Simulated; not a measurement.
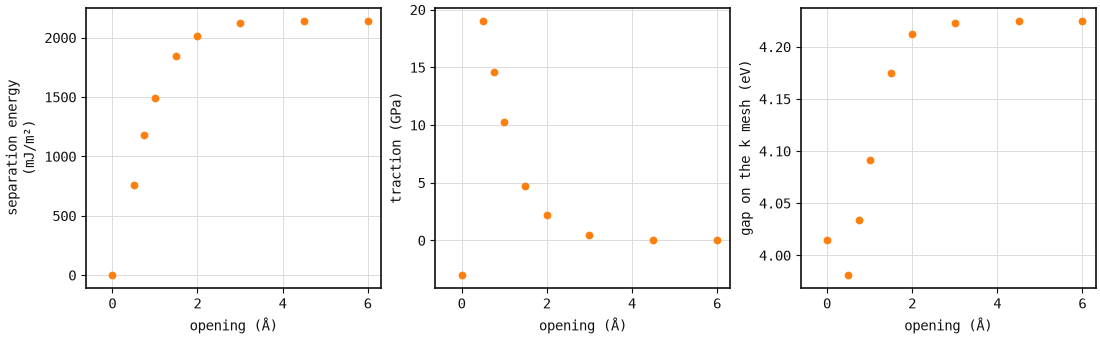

Plotted: separation energy, traction and gap on the k mesh against opening for ZrO₂, space group Fm-3m (No. 225).

Starting cell:
```xyz
9
Lattice="2.5350 -2.5350 0.0000 2.5350 0.0000 -2.5350 5.0700 5.0700 5.0700" Properties=species:S:1:pos:R:3 pbc="T T T"
Zr    4.2251   -0.8449   -0.8449
Zr    4.2251    4.2251    4.2251
Zr    4.2251    1.6901    1.6901
O     5.4926    0.4226    0.4226
O     2.9576   -2.1124    0.4226
O     5.4926    2.9576    2.9576
O     8.0276    2.9576    2.9576
O     8.0276    0.4226    0.4226
O     2.9576    0.4226    0.4226
```

Method: rigid opening of a crystal across a plane by lengthening cell vector c along the normal, one cut a cell, unrelaxed, by plane-wave density functional theory with PAW datasets, free energies less that of the undisturbed cell; scalar-relativistic. Level: r2SCAN, no spin polarisation.

```
          setting                          value
      wave cutoff                         500 eV
           k mesh                          7×7×3
      occupations                       Gaussian
   smearing width                        0.05 eV
          k shift         (0, 0, 0) (mesh steps)
            start                       as given
height of the cut  0 (fraction of cell vector c)
```

The points at opening −0.30 Å, −0.15 Å and 0.25 Å are left out of the plot. What values does the calculation give there?

```
opening (Å)  separation energy (mJ/m²)  traction (GPa)  gap on the k mesh (eV)
      -0.30                     1438.9            -120                   4.170
      -0.15                      296.8             -41                   4.090
       0.25                      265.3              18                   3.960
```

Caveats: odd k mesh can miss points on the zone edge; reference crystal is not relaxed.

Timing: 12 of the runs behind this (r2SCAN single point; inputs of 9 atoms) took 5.4 to 11 s of wall time each (median 6.8 s), on 2 threads of Intel Xeon Platinum 8259CL (Skylake/Cascade Lake) or virtual AMD Turin (Zen 5). Launch command: `dft run input.yaml --threads 2 --pin off --max-ram 5120MiB --backend cpu --events-out ev --progress --plain --runs-dir out`. The hosts were shared, so the times are rough. The program was a development build.
